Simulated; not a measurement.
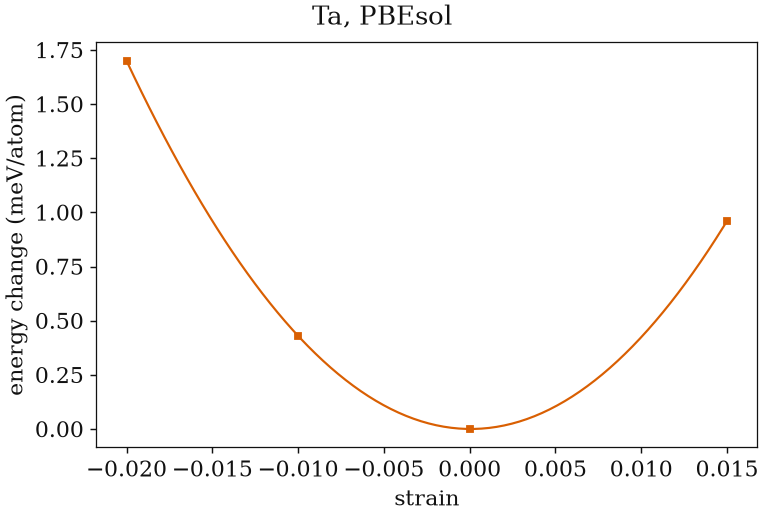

The plot gives the computed energy change against strain for Ta, space group Im-3m (No. 229).

Structure:
```yaml
crystal:
  lattice:
    - [-1.64026, 1.64026, 1.64026]
    - [1.64026, -1.64026, 1.64026]
    - [1.64026, 1.64026, -1.64026]
  atoms:
    - { symbol: Ta, position: [0.00000, 0.00000, 0.00000] }
```

Calculation: homogeneous strain of a crystal along one Voigt pattern with engineering shear, fractional coordinates fixed, by plane-wave density functional theory with PAW datasets, free energies less that of the undisturbed cell, pressure positive in compression; scalar-relativistic. Level: PBEsol, no spin polarisation.

- wave cutoff: 420 eV
- k mesh: 26×26×26
- occupations: Gaussian
- smearing width: 0.15 eV
- k shift: (0, 0, 0) (mesh steps)
- start: relaxed
- strain pattern: (0, 0, 0, 0, 1, 0) (xx yy zz yz xz xy with engineering shear)

From this curve and the settings, what does the calculation give for the tensile stress summed over the strain pattern and pressure at the same points?

The tensile stress summed over the strain pattern rises from −1.529 GPa at strain −0.020 to 1.152 GPa at 0.015, and changes sign near 0.000. The pressure goes from 0.300 GPa at strain −0.020 to 0.285 GPa at 0.015, not monotonically, with a low of 0.266 GPa at 0.000.

| strain | tensile stress summed over the strain pattern (GPa) | pressure (GPa) |
| --- | --- | --- |
| −0.020 | −1.529 | 0.300 |
| −0.010 | −0.770 | 0.275 |
| 0.000 | 0.000 | 0.266 |
| 0.015 | 1.152 | 0.285 |

Timing: 4 of the runs behind this (PBEsol single point) took 6.5 to 40 s of wall time each, on one thread of Intel Xeon Platinum 8259CL (Skylake/Cascade Lake). Launch command: `dft run input.yaml --threads 1 --pin off --max-ram 2560MiB --backend cpu --events-out ev --progress --plain --runs-dir out`. The hosts were shared, so the times are rough. The program was a development build.
